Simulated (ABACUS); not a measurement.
**Gd: 7 runs along one coordinate**

System: Gd (Im-3m, 1 atom in the cell).
Method: Kohn-Sham DFT of a periodic cell, PBE, PseudoDojo NC SR 0.4.1 PBE standard, lanthanides 3+ (f in core), spin-polarised (ABACUS 3.10.1).

The 7 runs differ only in the geometry, by an even scaling of the cell at fixed fractional positions. The structure derives from an entry of the Crystallography Open Database.

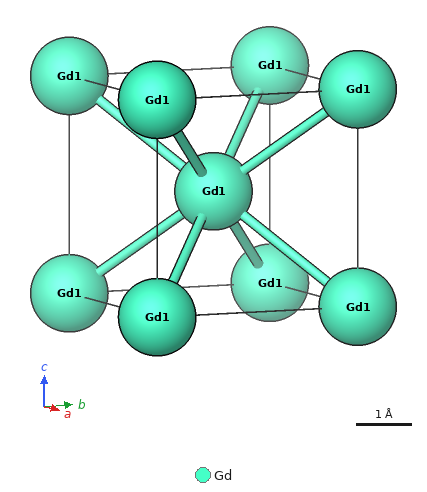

Figure 1. The structure of run 4 (ball-and-stick view of the cell 2 times as large as that of the calculation, set on its symmetry axes, seen slightly off an axis; atoms are numbered from 1 in the order of the input).

## Input file of run 4
```
INPUT_PARAMETERS
suffix              Gd
calculation         scf
basis_type          lcao
pseudo_dir          ./
orbital_dir         ./
symmetry            1
dft_functional      pbe
ecutwfc             100
pseudo_rcut         10
nspin               2
nbands              10
ks_solver           genelpa
smearing_method     fd
smearing_sigma      0.00367493
scf_thr             1e-07
scf_nmax            100
mixing_type         broyden
mixing_beta         0.4
cal_force           1
cal_stress          1
out_mul             1
```

## File STRU of run 4
```
ATOMIC_SPECIES
Gd 157.2500 Gd.upf

NUMERICAL_ORBITAL
Gd_confined-atom_8au_3s2p2d1f.orb

LATTICE_CONSTANT
1.8897261246

LATTICE_VECTORS
-2.0250000000 2.0250000000 2.0250000000
2.0250000000 -2.0250000000 2.0250000000
2.0250000000 2.0250000000 -2.0250000000

ATOMIC_POSITIONS
Direct

Gd
0.0
1
0.0000000000 0.0000000000 0.0000000000 1 1 1 mag 0
```

## File KPT of run 4
```
K_POINTS
0
Gamma
9 9 9 0 0 0
```

Command:
```bash
OMP_NUM_THREADS=1 mpirun -np 4 abacus > log
```

Run 2 differs from it as follows:
```diff
--2.0250000000 2.0250000000 2.0250000000
-2.0250000000 -2.0250000000 2.0250000000
-2.0250000000 2.0250000000 -2.0250000000
+-1.9976317802 1.9976317802 1.9976317802
+1.9976317802 -1.9976317802 1.9976317802
+1.9976317802 1.9976317802 -1.9976317802
```

## Results, with one run withheld

| run | volume per atom (Å³) | free energy per atom, from the lowest run given (meV) | pressure (GPa) |
| --- | --- | --- | --- |
| 1 | 31.222 | 12.25 | 2.21 |
| 2 | 31.886 | ? | ? |
| 3 | 32.551 | 0.85 | 0.57 |
| 4 | 33.215 | 0.00 | −0.15 |
| 5 | 33.879 | 2.04 | −0.82 |
| 6 | 34.544 | 6.73 | −1.43 |
| 7 | 35.208 | 13.85 | −2.00 |

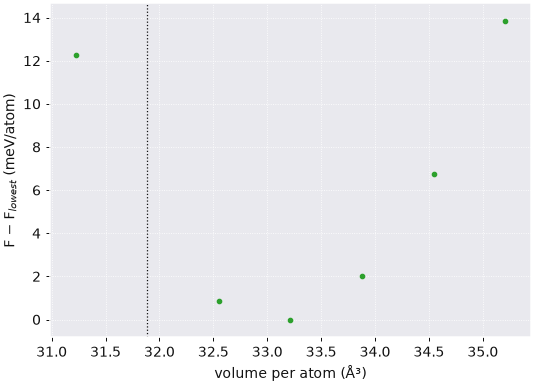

Figure 2. Free energy per atom of the runs given; the dotted line marks run 2.

Estimate the energy of run 2 from the others.

A cubic polynomial in V^(−2/3) (the Birch–Murnaghan form), fitted to the 6 runs given, misses them by under 0.01 meV per atom. With x = V^(−2/3) − 0.09643 Å⁻², it reads F = 0.27971 − 1101.1 x + 8.757e+05 x² − 3.4286e+06 x³ (meV per atom). At run 2 it gives 4.84 meV per atom, and the run itself gives 4.85. The slope of the fit gives a pressure −dF/dV of 1.36 GPa there, and the run prints 1.37 GPa. The fit has its minimum at 33.070 Å³ per atom, where V d²F/dV² gives 35.3 GPa: the bulk modulus at this level, since symmetry fixes the shape and the positions.

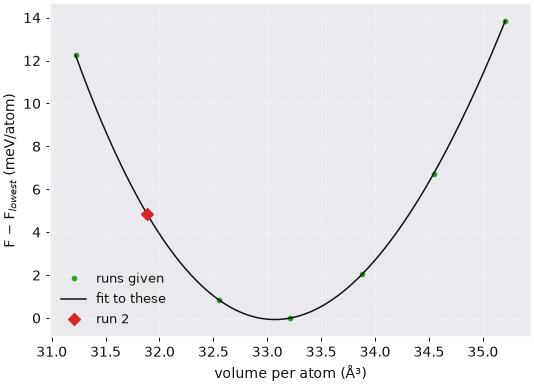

Figure 3. The fit and the withheld run.

## Some lines of the output (run 2)
```
[...]
 E_Fermi        0.7966736600         10.8393012224
 E_Fermi        0.7968389894         10.8415506446
 E_Fermi        0.7968527496         10.8417378621
 E_Fermi        0.7968555268         10.8417756469
 E_Fermi        0.7968569416         10.8417948966
 E_Fermi        0.7968575879         10.8418036899
 E_Fermi        0.7968584489         10.8418154044
 E_Fermi        0.7968584418         10.8418153077
 E_KS(sigma->0) -83.1935923528       -1131.9068930868
 E_Fermi        0.7968585373         10.8418166073
 final etot is -1131.9159567 eV
 EFERMI = 10.841816607 eV
 TOTAL-PRESSURE: 13.651010 KBAR
 !FINAL_ETOT_IS -1131.9159566928431104 eV
```

Notes: Points of doubt noted for this run: f electrons in core; home made orbitals.

Wall times: PBE equation of state (6 runs), 10 to 11 s each; PBE single point, 11 s. They ran on 4 MPI ranks of AMD EPYC 7B13 (Zen 3). The times give a sense of scale, and aren't a controlled comparison. The hosts were shared, so the times are rough.
